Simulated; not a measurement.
**Ti: geometry relaxation (part 2 of 2)**

Ti (P6/mmm, 3 atoms in the cell); DFT, PBE, plane waves, PAW, spin-polarised; cutoff 420 eV, 12×12×14 k-mesh, Gaussian smearing of 0.1 eV, collinear spins. The structure derives from a Materials Project entry. Some settings of this run were made unusual or wrong on purpose.

Geometry of the input (Å; fractional positions):
```
4.5674  0.0000  0.0000
-2.2837  3.9555  0.0000
0.0000  0.0000  2.8262
Ti 0.0000  0.0000  0.0000
Ti 0.3333  0.6667  0.5000
Ti 0.6667  0.3333  0.5000
```

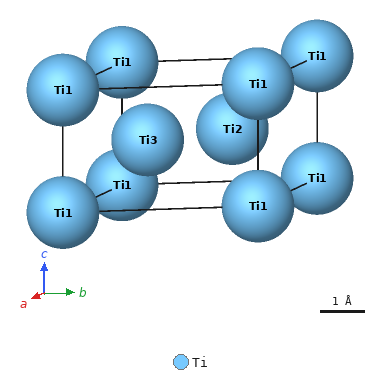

*The geometry at step 1 of the log (spheres-only view of the cell of the calculation, seen slightly off an axis; atoms are numbered from 1 in the order of the input).*

**Output, continued**
```
relax step   2: F+E_penalty+E_count = -7499.02287252 eV  Δ(F+E_penalty+E_count) = -1.850e-4 eV  max|allowed force component| = 2.220e-16 eV/Å  Δτ_max = 0.0000 Å  P = -0.688 GPa  Ω = 51.755 Å³  energy of the carried Pulay correction = -7.227e-5 eV  (11 SCF iters, dr2 threshold 3.00e-7 eV, accepted)
Crystal: 3 atoms, lattice volume = 51.439 Å³
iter 1 solved again at ethr=6.33e-7 eV; its pass at ethr=3.10e-3 eV (dr2=2.28e-4 eV) is discarded
SCF iter   1: F=—  HF=-7499.020083 eV  |F-HF|=—  |Δ(HF+E_count)|=         —  Δρ=2.79e-3 (↑2.79e-3 ↓2.43e-3)  dr2=2.51e-4  dr2_m=3.17e-3  M=0.070 μB ∫|m|=0.070 μB  β_m=0.65  ethr=6.33e-7  ⟨swp⟩=2.1  Hψ=59376  notcnv=0
preconditioner: auto → none  [metal: Δε(μ)=0.003 eV  Ē_g=12.404 eV  σ=0.100 eV  W_gap=0.02  n_scr=6 (ndim 8)  ℏωp=17.9 eV  f_vac=0.000  D(μ)=2.67/eV (n_scr^D=26)]
SCF iter   2: F=—  HF=-7499.022603 eV  |F-HF|=—  |Δ(HF+E_count)|=   2.52e-3  Δρ=1.54e-3 (↑1.37e-3 ↓1.54e-3)  dr2=6.33e-5  dr2_m=9.87e-4  M=0.032 μB ∫|m|=0.032 μB  β_m=0.65  ethr=6.33e-7  ⟨swp⟩=2.0  Hψ=19477  notcnv=0
SCF iter   3: F=—  HF=-7499.023609 eV  |F-HF|=—  |Δ(HF+E_count)|=         —  Δρ=5.00e-4 (↑5.00e-4 ↓3.91e-4)  dr2=1.76e-5  dr2_m=8.73e-5  M=0.007 μB ∫|m|=0.009 μB  β_m=0.65  ethr=1.76e-7  ⟨swp⟩=2.4  Hψ=19574  notcnv=0
Mixer restart at iter 3: flushing history
SCF iter   4: F=—  HF=-7499.023611 eV  |F-HF|=—  |Δ(HF+E_count)|=   1.85e-6  Δρ=2.45e-4 (↑1.56e-4 ↓2.45e-4)  dr2=9.57e-6  dr2_m=1.80e-5  M=0.004 μB ∫|m|=0.007 μB  β_m=0.78  ethr=4.88e-8  ⟨swp⟩=2.0  Hψ=19340  notcnv=0
SCF iter   5: F=—  HF=-7499.023629 eV  |F-HF|=—  |Δ(HF+E_count)|=   1.85e-5  Δρ=9.64e-5 (↑9.64e-5 ↓6.11e-5)  dr2=2.86e-6  dr2_m=2.24e-6  M=0.002 μB ∫|m|=0.005 μB  β_m=0.80  ethr=2.66e-8  ⟨swp⟩=2.0  Hψ=19192  notcnv=0
SCF iter   6: F=—  HF=-7499.023633 eV  |F-HF|=—  |Δ(HF+E_count)|=   3.26e-6  Δρ=3.99e-5 (↑1.41e-5 ↓3.99e-5)  dr2=9.29e-7  dr2_m=2.82e-7  M=0.001 μB ∫|m|=0.003 μB  β_m=0.76  ethr=7.94e-9  ⟨swp⟩=2.4  Hψ=19216  notcnv=0
SCF iter   7: F=—  HF=-7499.023633 eV  |F-HF|=—  |Δ(HF+E_count)|=   6.37e-7  Δρ=2.20e-5 (↑2.20e-5 ↓1.93e-5)  dr2=1.38e-7  dr2_m=1.73e-7  M=0.000 μB ∫|m|=0.003 μB  β_m=0.88  ethr=2.58e-9  ⟨swp⟩=2.4  Hψ=19521  notcnv=0
SCF iter   8: F=—  HF=-7499.023634 eV  |F-HF|=—  |Δ(HF+E_count)|=   4.69e-7  Δρ=7.18e-6 (↑6.26e-6 ↓7.18e-6)  dr2=3.23e-8  dr2_m=1.49e-8  M=-0.000 μB ∫|m|=0.001 μB  β_m=0.94  ethr=3.84e-10  ⟨swp⟩=2.0  Hψ=19609  notcnv=0
iter 9 did not close the SCF: its close was put off for a magnetic moment that had not settled (scf_convergence_deferred on its scf_iter line)
SCF iter   9: F=-7499.023634 eV  HF=-7499.023634 eV  |F-HF|=4.66e-8  |Δ(HF+E_count)|=   1.27e-7  Δρ=5.22e-6 (↑5.22e-6 ↓3.98e-6)  dr2=5.72e-8  dr2_m=1.31e-9  M=0.000 μB ∫|m|=0.000 μB  β_m=0.88  ethr=8.98e-11  ⟨swp⟩=1.8  Hψ=33803  notcnv=0
iter 10 did not close the SCF: its close was put off for a magnetic moment that had not settled (scf_convergence_deferred on its scf_iter line)
SCF iter  10: F=-7499.023634 eV  HF=-7499.023634 eV  |F-HF|=1.68e-8  |Δ(HF+E_count)|=   5.48e-9  Δρ=2.81e-6 (↑2.81e-6 ↓1.96e-6)  dr2=1.89e-8  dr2_m=2.08e-10  M=0.000 μB ∫|m|=0.000 μB  β_m=0.94  ethr=8.98e-11  ⟨swp⟩=1.3  Hψ=30534  notcnv=0
SCF iter  11: F=-7499.023634 eV  HF=-7499.023634 eV  |F-HF|=4.95e-9  |Δ(HF+E_count)|=   1.05e-9  Δρ=1.29e-6 (↑1.06e-6 ↓1.29e-6)  dr2=5.50e-9  dr2_m=1.78e-11  M=0.000 μB ∫|m|=0.000 μB  ethr=5.24e-11  ⟨swp⟩=1.0  Hψ=29185  notcnv=0
the starting moments were not kept: the SCF closed with an absolute magnetisation of 3.9e-5 μB, where they sum to 40 μB in size (3 sites). That is at most 0.1 of that sum. Measured as dr2_m measures the in/out step, that magnetisation stands 2.2e-10 eV from none, at or under the dr2_threshold of 3.0e-7 eV: it is no larger than a step whose dr2_m would equal this threshold.
SCF 3 converged in 11 iterations: F = -7499.023634 eV  dr2 = 5.50e-9
relax step   3: F+E_penalty+E_count = -7499.02363391 eV  Δ(F+E_penalty+E_count) = -7.614e-4 eV  max|allowed force component| = 2.467e-16 eV/Å  Δτ_max = 0.0000 Å  P = -0.005 GPa  Ω = 51.439 Å³  energy of the carried Pulay correction = -3.987e-5 eV  (11 SCF iters, dr2 threshold 3.00e-7 eV, accepted)
Initial wavefunctions: pseudopotential atomic-orbital guess (no wavefunctions were taken with the density)
iter 1 solved again at ethr=9.63e-9 eV; its pass at ethr=3.10e-3 eV (dr2=3.47e-6 eV) is discarded
SCF iter   1: F=—  HF=-7499.023655 eV  |F-HF|=—  |Δ(HF+E_count)|=         —  Δρ=5.78e-5 (↑5.78e-5 ↓5.78e-5)  dr2=1.45e-7  dr2_m=4.11e-11  M=0.000 μB ∫|m|=0.000 μB  β_m=0.65  ethr=9.63e-9  ⟨swp⟩=3.0  Hψ=98875  notcnv=0
preconditioner: auto → none  [metal: Δε(μ)=0.009 eV  Ē_g=12.404 eV  σ=0.100 eV  W_gap=0.05  n_scr=6 (ndim 8)  ℏωp=17.9 eV  f_vac=0.000  D(μ)=2.68/eV (n_scr^D=26)]
SCF iter   2: F=—  HF=-7499.023669 eV  |F-HF|=—  |Δ(HF+E_count)|=   1.42e-5  Δρ=2.02e-5 (↑2.02e-5 ↓2.02e-5)  dr2=1.79e-8  dr2_m=2.09e-11  M=0.000 μB ∫|m|=0.000 μB  β_m=0.64  ethr=4.01e-10  ⟨swp⟩=1.0  Hψ=13984  notcnv=0
SCF iter   3: F=—  HF=-7499.023671 eV  |F-HF|=—  |Δ(HF+E_count)|=   1.98e-6  Δρ=5.34e-7 (↑4.78e-7 ↓5.34e-7)  dr2=3.33e-10  dr2_m=9.18e-12  M=-0.000 μB ∫|m|=0.000 μB  β_m=0.55  ethr=4.96e-11  ⟨swp⟩=1.0  Hψ=13984  notcnv=0
SCF iter   4: F=—  HF=-7499.023671 eV  |F-HF|=—  |Δ(HF+E_count)|=   6.04e-8  Δρ=1.93e-7 (↑1.85e-7 ↓1.93e-7)  dr2=3.43e-11  dr2_m=8.47e-12  M=-0.000 μB ∫|m|=0.000 μB  β_m=0.78  ethr=1.00e-12  ⟨swp⟩=2.8  Hψ=19037  notcnv=0
SCF iter   5: F=—  HF=-7499.023671 eV  |F-HF|=—  |Δ(HF+E_count)|=  2.56e-10  Δρ=1.42e-7 (↑4.22e-8 ↓1.42e-7)  dr2=1.92e-11  dr2_m=2.34e-12  M=-0.000 μB ∫|m|=0.000 μB  β_m=0.71  ethr=1.00e-12  ⟨swp⟩=1.0  Hψ=13984  notcnv=0
SCF iter   6: F=-7499.023671 eV  HF=-7499.023671 eV  |F-HF|=2.73e-12  |Δ(HF+E_count)|=  3.09e-11  Δρ=4.58e-8 (↑4.58e-8 ↓3.05e-8)  dr2=2.03e-12  dr2_m=2.35e-13  M=-0.000 μB ∫|m|=0.000 μB  ethr=1.00e-12  ⟨swp⟩=3.2  Hψ=40562  notcnv=0
the starting moments were not kept: the SCF closed with an absolute magnetisation of 6.9e-6 μB, where they sum to 40 μB in size (3 sites). That is at most 0.1 of that sum. Measured as dr2_m measures the in/out step, that magnetisation stands 7.0e-12 eV from none, at or under the dr2_threshold of 3.0e-11 eV: it is no larger than a step whose dr2_m would equal this threshold.
SCF 4 converged in 6 iterations: F = -7499.023671 eV  dr2 = 2.03e-12
relax step   4: F+E_penalty+E_count = -7499.02367078 eV  Δ(F+E_penalty+E_count) = -3.687e-5 eV  max|allowed force component| = 2.961e-16 eV/Å  Δτ_max = 0.0000 Å  P = -0.007 GPa  Ω = 51.439 Å³  stress off target by 3.80e-2 GPa  SCF on the basis re-selected at this cell (its energy is not comparable with the rows above)  (6 SCF iters)
basis re-selected at this cell: Δ(F+E_penalty+E_count) = -3.687e-5 eV, ΔP = -0.001 GPa vs the last step (what re-selecting the basis moved, of the pressure what is left beyond the Pulay correction that the steps carried, after the strain that the cell walked since its last selection, with what the two solves' SCF thresholds leave and, on support functions, any second-order correction that the steps lacked; it is no measure of the basis error at this ecutwfc). This SCF's stress stands 3.80e-2 GPa from its target on what of the cell is left free (relax.cell.stress_tol is 5.00e-2 GPa) and its largest allowed force component is 2.96e-16 eV/Å (relax.f_tol is 5.00e-3 eV/Å): within both
SCF converged after 6 iterations
Magnetization: -0.0000 μB (18.0000 up, 18.0000 down)
Absolute magnetization: 0.0000 μB (∫|ρ↑−ρ↓|, with the PAW one-centre terms)
Spin contamination: 0.0000 ħ² per cell (⟨S²⟩ above its minimum at these occupations)
Per-site moments (μB) at R_I (Å): [(2.457383223839583e-6, 1.1682711017629064), (-1.524023549742205e-6, 1.0906483618304268), (-1.5240235496169745e-6, 1.0906483618304268)]
Free energy (F): -7499.023671 eV
Harris-Foulkes:  -7499.023671 eV  (|F-HF|=2.73e-12)
Internal energy: -7499.010259 eV  (E = F + TS)
E sigma→0 (E₀):  -7499.016965 eV
Entropy (-TS):   -0.013412 eV (-4.471 meV/atom)
Fermi energy:    13.464184 eV
--- Per-component energies (eV) ---
  E_band       = -466.328787
  E_kinetic    = 817.946619
  E_local      = -2426.921722  (includes V_loc(G=0)·N_el)
  E_nonlocal   = 24.467120
  E_hartree    = 998.724033
  E_xc         = -292.673190
  E_vxc        = -366.186803  (∫ρ·V_xc dr)
  E_paw        = -3143.018854  (= ΣΔE_a)
  E_vpaw       = -513.082491  (= ΣTr[D̂ρ^β])
  E_aug_tail   = 0.000368  (compensation charges beyond the density's cutoff)
  E_ewald      = -3477.534633
  E_smearing   = -0.013412  (= −TS)
  E_closure    = 0.000000  (closes the sum)
  Σ components = -7499.023671   (vs F -7499.023671, Δ=0.00e0)
--- Forces (eV/Å), atoms counted from 1 ---
  atom   1  Ti     0.00000000     0.00000000     0.00000000
  atom   2  Ti     0.00000000     0.00000000     0.00000000
  atom   3  Ti    -0.00000000    -0.00000000    -0.00000000
  max |Σ_I F_I| component: 1.04e-30 eV/Å
--- Stress (GPa, compression-positive) ---
        0.009172       0.000000      -0.000000
        0.000000       0.009172       0.000000
       -0.000000       0.000000      -0.038017
  P = ⅓ Tr σ = -0.0066 GPa (-0.066 kbar)
--- Band table (eV; the first three rows and the last of 304) ---
  k-point 0 ↑: bands = ["-43.3855", "-43.1208", "-42.9567", "-19.7125", "-19.7125", "-19.6017", "-19.6017", "-19.3276", "-19.1265", "-19.0442", "-19.0115", "-19.0115", "7.3868", "11.5280", "12.7562", "12.7562", "12.8485", "12.8485", "13.4442", "14.1466", "14.7577", "14.7577", "15.2787", "15.2787", "15.3815", "15.3815", "17.2039", "17.2039", "21.1995", "21.1995", "21.3804", "21.3804", "22.6088", "22.8673", "26.0847", "30.9079", "31.6171", "31.6171", "32.7603", "32.8830", "32.8830", "36.9026", "36.9026", "36.9751", "36.9751", "39.0034"]
  k-point 1 ↑: bands = ["-43.3822", "-43.1186", "-42.9541", "-19.7078", "-19.7078", "-19.5987", "-19.5987", "-19.3484", "-19.1518", "-19.0653", "-19.0118", "-19.0118", "7.5027", "11.6184", "12.6804", "12.6804", "12.7930", "12.7930", "13.5961", "14.2446", "14.7167", "14.7167", "15.2610", "15.2610", "15.4669", "15.4669", "17.1523", "17.1523", "21.2825", "21.2825", "21.4858", "21.4858", "22.6184", "22.8640", "25.4552", "31.0006", "31.4894", "31.4894", "32.3031", "32.3031", "33.5399", "36.7595", "36.7595", "37.6884", "37.6884", "38.5494"]
  k-point 2 ↑: bands = ["-43.3729", "-43.1126", "-42.9468", "-19.6943", "-19.6943", "-19.5902", "-19.5902", "-19.4065", "-19.2224", "-19.1242", "-19.0128", "-19.0128", "7.8411", "11.8617", "12.4718", "12.4718", "12.6417", "12.6417", "14.0396", "14.5359", "14.6574", "14.6574", "15.1966", "15.1966", "15.6549", "15.6549", "17.0377", "17.0377", "21.5119", "21.5119", "21.7763", "21.7763", "22.6511", "22.8465", "24.1057", "31.0267", "31.0267", "31.1535", "31.1535", "31.2782", "35.2606", "36.4669", "36.8468", "36.8468", "37.5375", "38.9364"]
  k-point 151 ↓: bands = ["-43.3176", "-42.9914", "-42.9914", "-19.8577", "-19.7118", "-19.7118", "-19.4781", "-19.4477", "-19.4477", "-19.2834", "-19.2834", "-18.9479", "10.8420", "12.0437", "12.0437", "12.3585", "12.3585", "12.5157", "14.1245", "14.1245", "14.2496", "14.2496", "15.5909", "16.2306", "16.7403", "17.3299", "17.4452", "17.4452", "18.9535", "18.9535", "21.4801", "21.4801", "21.9000", "26.9236", "27.3850", "27.3850", "27.4588", "28.4609", "28.4609", "33.4396", "33.4396", "34.8357", "35.4113", "35.4113", "36.4117", "37.2540"]
--- Relaxed structure (3 steps of the walk, 3 accepted, 1 SCFs on fresh bases) ---
  F+E_penalty+E_count = -7499.02367078 eV   max|allowed force component| = 2.961e-16 eV/Å   (the final SCF, on the basis selected at the relaxed cell)
  cell:  # Å, volume = 51.4391 Å³
    - [4.579535456683791, 0.0, 0.0]
    - [-2.2897677283418956, 3.965994043019734, 0.0]
    - [0.0, 0.0, 2.832172367910076]
  atoms:
    - { symbol: Ti, position: [2.3781604174851817e-36, -2.569770266583061e-35, 0.0] }
    - { symbol: Ti, position: [0.33333333333333326, 0.6666666666666665, 0.5] }
    - { symbol: Ti, position: [0.6666666666666666, 0.33333333333333326, 0.5] }
```

**Trajectory as extended XYZ (Å, eV, eV/Å), 4 frames, from step=1 to step=4**
```
3
Lattice="4.5674 0.0000 0.0000 -2.2837 3.9555 0.0000 0.0000 0.0000 2.8262" Properties=species:S:1:pos:R:3:forces:R:3 step=1 energy=-7499.02269 pressure_GPa=0.83
Ti    0.0000    0.0000    0.0000    0.0000   0.0000   0.0000
Ti    0.0000    2.6370    1.4131    0.0000   0.0000   0.0000
Ti    2.2837    1.3185    1.4131    0.0000   0.0000   0.0000
3
Lattice="4.5871 0.0000 0.0000 -2.2936 3.9726 0.0000 0.0000 0.0000 2.8401" Properties=species:S:1:pos:R:3:forces:R:3 step=2 energy=-7499.02287 pressure_GPa=-0.69
Ti    0.0000    0.0000    0.0000    0.0000   0.0000   0.0000
Ti    0.0000    2.6484    1.4201    0.0000   0.0000   0.0000
Ti    2.2936    1.3242    1.4201    0.0000   0.0000   0.0000
3
Lattice="4.5795 0.0000 0.0000 -2.2898 3.9660 0.0000 0.0000 0.0000 2.8322" Properties=species:S:1:pos:R:3:forces:R:3 step=3 energy=-7499.02363 pressure_GPa=-0.01
Ti    0.0000    0.0000    0.0000    0.0000   0.0000   0.0000
Ti    0.0000    2.6440    1.4161    0.0000   0.0000   0.0000
Ti    2.2898    1.3220    1.4161    0.0000   0.0000   0.0000
3
Lattice="4.5795 0.0000 0.0000 -2.2898 3.9660 0.0000 0.0000 0.0000 2.8322" Properties=species:S:1:pos:R:3:forces:R:3 step=4 energy=-7499.02367 pressure_GPa=-0.01
Ti    0.0000    0.0000    0.0000    0.0000   0.0000   0.0000
Ti    0.0000    2.6440    1.4161    0.0000   0.0000   0.0000
Ti    2.2898    1.3220    1.4161    0.0000   0.0000   0.0000
```

**Outcome**

- outcome: converged
- space group (tolerance 0.01 Å): P6/mmm (191)
- electrons treated: 36
- free energy: −7499.0237 eV
- Fermi energy: 13.464 eV
- gap on the k-point mesh: none (metallic)
- net moment of the cell: 0.00 μB
- integrated absolute moment: 0.00 μB
- pressure: −0.01 GPa
- final volume: 51.44 Å³
- largest force (length of the vector) at the end: under 0.001 eV/Å
- final cell: a = 4.580 Å, b = 4.580 Å, c = 2.832 Å, α = 90.00°, β = 90.00°, γ = 120.00°
- hardware: 4 threads of INTEL XEON PLATINUM @ 2.30GHz (Emerald Rapids), 24 GiB of memory available, shared host
- wall time: 32 s (CPU time 1.9 min)
- peak memory: 0.8 GiB

A setting was made wrong on purpose: a spin that needn't suit the system (`magnetization`). It hardly changed the energy here: the run converged to that of the sound run within 1 meV per atom. The program warns: starting moments were lost or changed.
